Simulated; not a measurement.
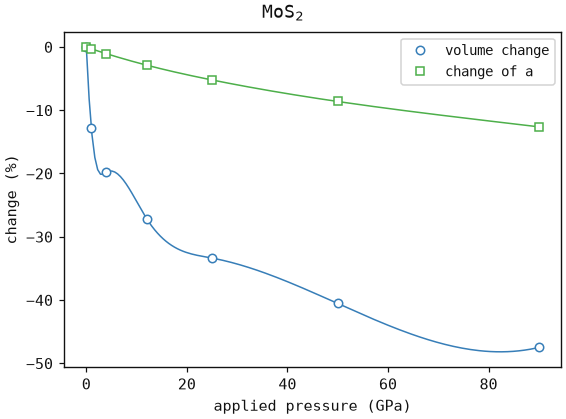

Plotted: volume change and change of a against applied pressure for MoS₂, space group P6_3/mmc (No. 194).

Cell as given: a = 3.185 Å, b = 3.185 Å, c = 14.808 Å, α = 90.00°, β = 90.00°, γ = 120.00°; 6 atoms.

Computed with an electronic-structure code: volume, enthalpy and cell of a crystal along a series of hydrostatic pressures at zero temperature, keeping its symmetry; changes are against the given cell; the k mesh follows the cell and the gap; plane waves with PAW datasets, Γ-centred k mesh. Level: PBE, no spin polarisation.

- wave cutoff: 420 eV
- occupations: Gaussian
- k mesh at zero pressure: 12×12×2
- smearing width at zero pressure: 0.02 eV

The change of b equals the change of a.

**Read off the course of the volume change.**

It falls from 0.00 % at applied pressure 0 GPa to −47.50 % at 90 GPa.

**How does the change of a vary with applied pressure?**

It falls from 0.00 % at applied pressure 0 GPa to −12.63 % at 90 GPa.

Keep in mind: a crossing between the sampled k points may be missed; bands touch, and spin-orbit coupling could open a gap; far from the equilibrium volume; narrow smearing for a metal; weakly bound, no dispersion correction.

Timing: 7 timed runs behind this (inputs of 6 atoms) needed 21 to 40 s of wall time each (median 29 s), on one thread of Intel Xeon 6975P-C (Granite Rapids) or Intel Xeon Platinum 8259CL (Skylake/Cascade Lake). For example: PBE cell relaxation, 21 s. The hosts were shared, and the program was a development build.
